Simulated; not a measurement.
# Two runs on Mo

System: Mo (Im-3m, 1 atom in the cell).
Method of run 1: Kohn-Sham DFT of a periodic cell, revPBE with D4, built-in PAW, no spin polarisation.

The structure derives from a Materials Project entry. Text and figures count atoms from 1; the logs count them from 0 in places.

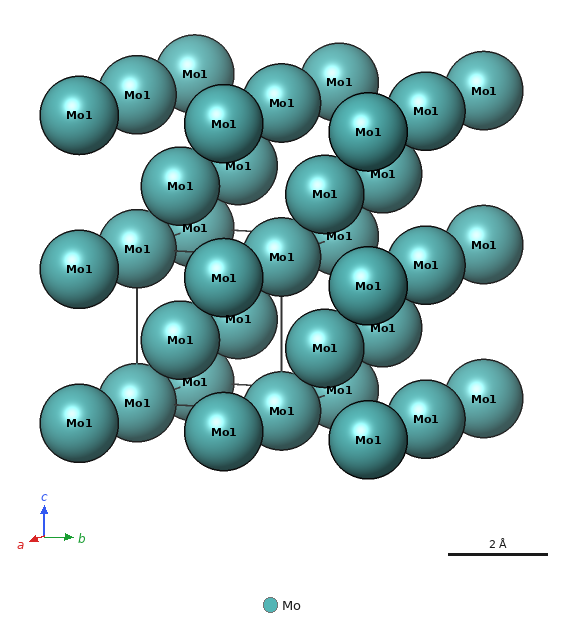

Fig. 1: The starting structure (spheres-only view of the cell 2 times as large as that of the calculation, set on its symmetry axes, repeated 2 × 2 × 2, seen slightly off an axis; atoms are numbered from 1 in the order of the input).

## The input, run 1
```yaml
crystal:
  lattice:
    - [-1.5838089719, 1.5838089719, 1.5838089719]
    - [1.5838089719, -1.5838089719, 1.5838089719]
    - [1.5838089719, 1.5838089719, -1.5838089719]
  atoms:
    - { symbol: Mo, position: [0.0, 0.0, 0.0] }
hamiltonian:
  xc: revpbe
  pseudopotentials: { kind: paw }
  dispersion: d4
kpoints:
  mp_grid: { grid: [12, 12, 12] }
scf:
  occupations: { method: fermi_dirac, width: 0.05 }
output:
  forces: true
  stress: true
relax:
  f_tol: 0.01
  max_steps: 40
  cell: { stress_tol: 0.05 }
```

Launched with:
```bash
dft run input.yaml --threads 2 --pin off --max-ram 5632MiB --backend cpu --events-out ev --progress --plain --runs-dir out
```

Hardware: 2 threads of Intel Xeon @ 2.70GHz, 189 GiB of memory available, shared host.

## Output, shortened to warnings, some set-up lines, iterations and results (run 1)
```
Basis set: ecut = 420 eV, 321 PW (Γ), exchange–correlation on 40×40×40 points (8 copies of the dense FFT grid, shifted against one another)
Symmetry: 48 space group operations
k-points: 72 of 1728
Initial density: superposition of atomic densities (neutral atoms: chi_scale 0, normalization atom), corrected by the library's trained network
[...]
SCF iter   1: F=—  HF=-4961.961513 eV  |F-HF|=—  |Δ(HF+E_count)|=         —  Δρ=1.90e-3  dr2=3.02e-4  ethr=1.77e-3  ⟨swp⟩=5.1  Hψ=4632  notcnv=0
SCF iter   2: F=—  HF=-4961.961595 eV  |F-HF|=—  |Δ(HF+E_count)|=   8.24e-5  Δρ=9.60e-4  dr2=5.65e-5  ethr=2.15e-6  ⟨swp⟩=2.6  Hψ=1891  notcnv=0
SCF iter   3: F=—  HF=-4961.961629 eV  |F-HF|=—  |Δ(HF+E_count)|=   3.33e-5  Δρ=2.46e-4  dr2=6.80e-6  ethr=4.03e-7  ⟨swp⟩=2.1  Hψ=1295  notcnv=0
SCF iter   4: F=—  HF=-4961.961629 eV  |F-HF|=—  |Δ(HF+E_count)|=   6.82e-8  Δρ=5.28e-5  dr2=1.61e-7  ethr=4.86e-8  ⟨swp⟩=2.2  Hψ=1012  notcnv=0
SCF iter   5: F=-4961.961629 eV  HF=-4961.961629 eV  |F-HF|=1.13e-9  |Δ(HF+E_count)|=   4.68e-8  Δρ=4.46e-6  dr2=7.83e-10  ethr=1.15e-9  ⟨swp⟩=2.2  Hψ=1230  notcnv=0
[... 26 lines ...]
SCF iter   3: F=—  HF=-4961.976438 eV  |F-HF|=—  |Δ(HF+E_count)|=   3.41e-8  Δρ=5.05e-6  dr2=1.20e-9  ethr=2.59e-10  ⟨swp⟩=2.9  Hψ=1291  notcnv=0
SCF iter   4: F=—  HF=-4961.976438 eV  |F-HF|=—  |Δ(HF+E_count)|=  3.79e-10  Δρ=1.38e-6  dr2=7.95e-11  ethr=8.60e-12  ⟨swp⟩=2.2  Hψ=1066  notcnv=0
SCF iter   5: F=-4961.976438 eV  HF=-4961.976438 eV  |F-HF|=1.82e-12  |Δ(HF+E_count)|=  8.37e-11  Δρ=1.52e-7  dr2=1.01e-12  ethr=1.00e-12  ⟨swp⟩=5.0  Hψ=2824  notcnv=0
SCF 5 converged in 5 iterations: F = -4961.976438 eV  dr2 = 1.01e-12
relax step   5: F+E_penalty+E_count = -4961.97643779 eV  Δ(F+E_penalty+E_count) = +2.114e-4 eV  max|allowed force component| = 0.000e0 eV/Å  Δτ_max = 0.0000 Å  P = -0.010 GPa …
basis re-selected at this cell: Δ(F+E_penalty+E_count) = +2.114e-4 eV, ΔP = +0.005 GPa vs the last step (what re-selecting the basis moved, of the pressure what is left beyond the Pulay correction that the steps carried, after the strain that the cell walked since its last selection, with what the …
SCF converged after 5 iterations
Free energy (F): -4961.976438 eV
Harris-Foulkes:  -4961.976438 eV  (|F-HF|=1.82e-12)
Internal energy: -4961.974078 eV  (E = F + TS)
E sigma→0 (E₀):  -4961.975258 eV
Entropy (-TS):   -0.002360 eV (-2.360 meV/atom)
Fermi energy:    21.536588 eV
--- Per-component energies (eV) ---
  E_band       = -48.470924
  E_kinetic    = 441.831661
  E_local      = -770.619716  (includes V_loc(G=0)·N_el)
  E_nonlocal   = 142.029831
  E_hartree    = 255.645026
  E_xc         = -184.051194
  E_vxc        = -229.569067  (∫ρ·V_xc dr)
  E_paw        = -3206.128320  (= ΣΔE_a)
  E_vpaw       = -143.433712  (= ΣTr[D̂ρ^β])
  E_aug_tail   = 0.000048  (compensation charges beyond the density's cutoff)
  E_ewald      = -1639.647158
  E_disp       = -0.968667  (pairwise vdW)
  E_core_change = -0.065588  (= ΣΔE_core)
  E_smearing   = -0.002360  (= −TS)
  E_closure    = 0.000000  (closes the sum)
  Σ components = -4961.976438   (vs F -4961.976438, Δ=0.00e0)
--- Forces (eV/Å), atoms counted from 1 ---
  atom   1  Mo    -0.00000000     0.00000000     0.00000000
  max |Σ_I F_I| component: 7.40e-32 eV/Å
--- Stress (GPa, compression-positive) ---
       -0.010162       0.000000      -0.000000
        0.000000      -0.010162       0.000000
       -0.000000      -0.000000      -0.010162
  P = ⅓ Tr σ = -0.0102 GPa (-0.102 kbar)
--- Relaxed structure (4 steps of the walk, 3 accepted, 1 SCFs on fresh bases) ---
  F+E_penalty+E_count = -4961.97643779 eV   max|allowed force component| = 0.000e0 eV/Å   (the final SCF, on the basis selected at the relaxed cell)
  cell:  # Å, volume = 15.3632 Å³
    - [-1.5660563860962236, 1.5660563860962236, 1.5660563860962236]
    - [1.5660563860962236, -1.5660563860962236, 1.5660563860962236]
    - [1.5660563860962236, 1.5660563860962236, -1.5660563860962236]
  atoms:
    - { symbol: Mo, position: [0.0, 0.0, 0.0] }
```

Run 2 used a changed input.

## The two runs side by side

| quantity | run 1 | run 2 |
| --- | --- | --- |
| outcome | converged | converged |
| free energy per atom (eV) | −4961.9764 | −4962.3696 |
| energy per atom, smearing taken to zero (eV) | −4961.9753 | −4962.3685 |
| pressure (GPa) | −0.01 | 0.01 |
| volume per atom (Å³) | 15.36 | 15.09 |
| largest force (eV/Å) | 0.000 | 0.000 |
| SCF iterations | 26 | 28 |
| irreducible k-points | 72 | 72 |
| wall time (shared host) | 4 s | 3.9 s |

What was changed in the input?

The change (lines with − go, lines with + come):
```diff
-  dispersion: d4
+  dispersion: d3bj
```

The total energies belong to different models, so their difference says nothing on which is more stable or more accurate. The volume per atom goes from 15.36 to 15.09 Å³. The SCF takes 28 iterations over all geometry steps against 26.

## Output, shortened to warnings, some set-up lines, iterations and results (run 2)
```
Basis set: ecut = 420 eV, 321 PW (Γ), exchange–correlation on 40×40×40 points (8 copies of the dense FFT grid, shifted against one another)
Symmetry: 48 space group operations
k-points: 72 of 1728
Initial density: superposition of atomic densities (neutral atoms: chi_scale 0, normalization atom), corrected by the library's trained network
[...]
SCF iter   1: F=—  HF=-4962.334401 eV  |F-HF|=—  |Δ(HF+E_count)|=         —  Δρ=1.90e-3  dr2=3.02e-4  ethr=1.77e-3  ⟨swp⟩=5.1  Hψ=4632  notcnv=0
SCF iter   2: F=—  HF=-4962.334483 eV  |F-HF|=—  |Δ(HF+E_count)|=   8.24e-5  Δρ=9.60e-4  dr2=5.65e-5  ethr=2.15e-6  ⟨swp⟩=2.6  Hψ=1891  notcnv=0
SCF iter   3: F=—  HF=-4962.334517 eV  |F-HF|=—  |Δ(HF+E_count)|=   3.33e-5  Δρ=2.46e-4  dr2=6.80e-6  ethr=4.03e-7  ⟨swp⟩=2.1  Hψ=1295  notcnv=0
SCF iter   4: F=—  HF=-4962.334517 eV  |F-HF|=—  |Δ(HF+E_count)|=   6.82e-8  Δρ=5.28e-5  dr2=1.61e-7  ethr=4.86e-8  ⟨swp⟩=2.2  Hψ=1012  notcnv=0
SCF iter   5: F=-4962.334517 eV  HF=-4962.334517 eV  |F-HF|=1.13e-9  |Δ(HF+E_count)|=   4.68e-8  Δρ=4.46e-6  dr2=7.83e-10  ethr=1.15e-9  ⟨swp⟩=2.2  Hψ=1230  notcnv=0
[... 30 lines ...]
SCF iter   3: F=—  HF=-4962.369555 eV  |F-HF|=—  |Δ(HF+E_count)|=   1.24e-7  Δρ=6.19e-6  dr2=3.21e-9  ethr=7.19e-10  ⟨swp⟩=2.8  Hψ=1349  notcnv=0
SCF iter   4: F=—  HF=-4962.369555 eV  |F-HF|=—  |Δ(HF+E_count)|=  3.67e-10  Δρ=1.89e-6  dr2=1.65e-10  ethr=2.29e-11  ⟨swp⟩=2.0  Hψ=1196  notcnv=0
SCF iter   5: F=-4962.369555 eV  HF=-4962.369555 eV  |F-HF|=0.00e0  |Δ(HF+E_count)|=  6.00e-11  Δρ=2.27e-7  dr2=2.18e-12  ethr=1.00e-12  ⟨swp⟩=3.7  Hψ=3346  notcnv=0
SCF 6 converged in 5 iterations: F = -4962.369555 eV  dr2 = 2.18e-12
relax step   6: F+E_penalty+E_count = -4962.36955529 eV  Δ(F+E_penalty+E_count) = +3.301e-4 eV  max|allowed force component| = 0.000e0 eV/Å  Δτ_max = 0.0000 Å  P = +0.007 GPa …
basis re-selected at this cell: Δ(F+E_penalty+E_count) = +3.301e-4 eV, ΔP = +0.011 GPa vs the last step (what re-selecting the basis moved, of the pressure what is left beyond the Pulay correction that the steps carried, after the strain that the cell walked since its last selection, with what the …
SCF converged after 5 iterations
Free energy (F): -4962.369555 eV
Harris-Foulkes:  -4962.369555 eV  (|F-HF|=0.00e0)
Internal energy: -4962.367346 eV  (E = F + TS)
E sigma→0 (E₀):  -4962.368451 eV
Entropy (-TS):   -0.002209 eV (-2.209 meV/atom)
Fermi energy:    21.987668 eV
--- Per-component energies (eV) ---
  E_band       = -42.406219
  E_kinetic    = 442.683305
  E_local      = -757.561185  (includes V_loc(G=0)·N_el)
  E_nonlocal   = 142.151527
  E_hartree    = 251.916418
  E_xc         = -184.329150
  E_vxc        = -229.950037  (∫ρ·V_xc dr)
  E_paw        = -3206.218914  (= ΣΔE_a)
  E_vpaw       = -143.562723  (= ΣTr[D̂ρ^β])
  E_aug_tail   = 0.000047  (compensation charges beyond the density's cutoff)
  E_ewald      = -1649.560231
  E_disp       = -1.383574  (pairwise vdW)
  E_core_change = -0.065588  (= ΣΔE_core)
  E_smearing   = -0.002209  (= −TS)
  E_closure    = 0.000000  (closes the sum)
  Σ components = -4962.369555   (vs F -4962.369555, Δ=0.00e0)
--- Forces (eV/Å), atoms counted from 1 ---
  atom   1  Mo    -0.00000000     0.00000000    -0.00000000
  max |Σ_I F_I| component: 2.77e-32 eV/Å
--- Stress (GPa, compression-positive) ---
        0.007210      -0.000000      -0.000000
       -0.000000       0.007210      -0.000000
       -0.000000      -0.000000       0.007210
  P = ⅓ Tr σ = 0.0072 GPa (0.072 kbar)
--- Relaxed structure (5 steps of the walk, 4 accepted, 1 SCFs on fresh bases) ---
  F+E_penalty+E_count = -4962.36955529 eV   max|allowed force component| = 0.000e0 eV/Å   (the final SCF, on the basis selected at the relaxed cell)
  cell:  # Å, volume = 15.0879 Å³
    - [-1.5566451318131078, 1.5566451318131078, 1.5566451318131078]
    - [1.5566451318131078, -1.5566451318131078, 1.5566451318131078]
    - [1.5566451318131078, 1.5566451318131078, -1.5566451318131078]
  atoms:
    - { symbol: Mo, position: [0.0, 0.0, 0.0] }
```

For both runs: Points of doubt noted for this run: forces on files of another functional.
